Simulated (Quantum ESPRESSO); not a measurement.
System: BeO.

```cif
data_structure
_symmetry_space_group_name_H-M 'P 1'
_symmetry_Int_Tables_number 1
_cell_length_a 2.6940
_cell_length_b 2.6940
_cell_length_c 4.3930
_cell_angle_alpha 90.000
_cell_angle_beta 90.000
_cell_angle_gamma 120.000
_cell_volume 27.61
loop_
_atom_site_label
_atom_site_type_symbol
_atom_site_fract_x
_atom_site_fract_y
_atom_site_fract_z
_atom_site_occupancy
O1 O 0.66667 0.33333 0.37500 1
O2 O 0.33333 0.66667 0.87500 1
Be1 Be 0.66667 0.33333 0.00000 1
Be2 Be 0.33333 0.66667 0.50000 1
```

Space group P6₃mc.

The calculation used Quantum ESPRESSO Kohn-Sham DFT of a periodic cell, PBE0, SG15 PBE 1.2 (Quantum ESPRESSO 7.5).

Predict the valence pseudo-density between the atoms.

Answer. Be–O (1.65 Å): ρ is about 0.92 e/Å³ halfway.

Does the calculation give a band gap?

Answer. It is gapped, with a Kohn–Sham gap of 10.3 eV on the k-point mesh (the band edges may lie off the mesh, which would make the gap smaller).

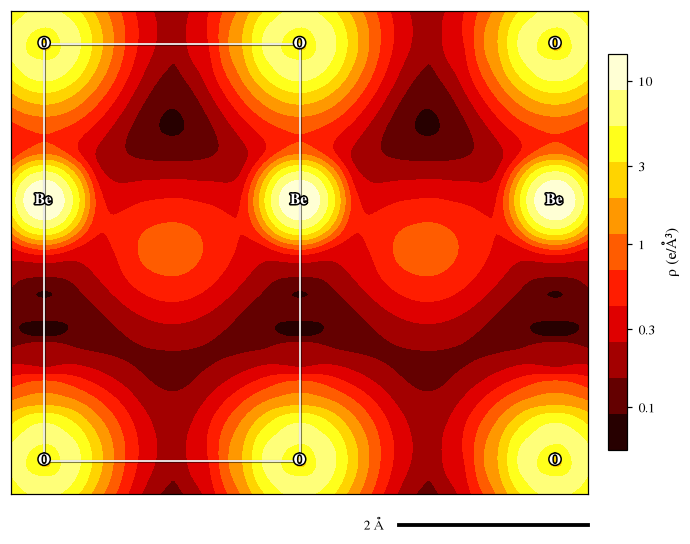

Computed valence pseudo-density on the (010) plane of the conventional cell. Atoms just off the plane (O, 0.8 Å away and Be, 0.8 Å away) can leave unmarked features too.

The density is the valence pseudo-density of a pseudopotential calculation; it isn't the true density close to the nuclei.

The PBE0 single point behind this (4 atoms in its input) took 2.3 min of wall time on 2 MPI ranks of Arm Neoverse V1. The host was shared with other jobs.
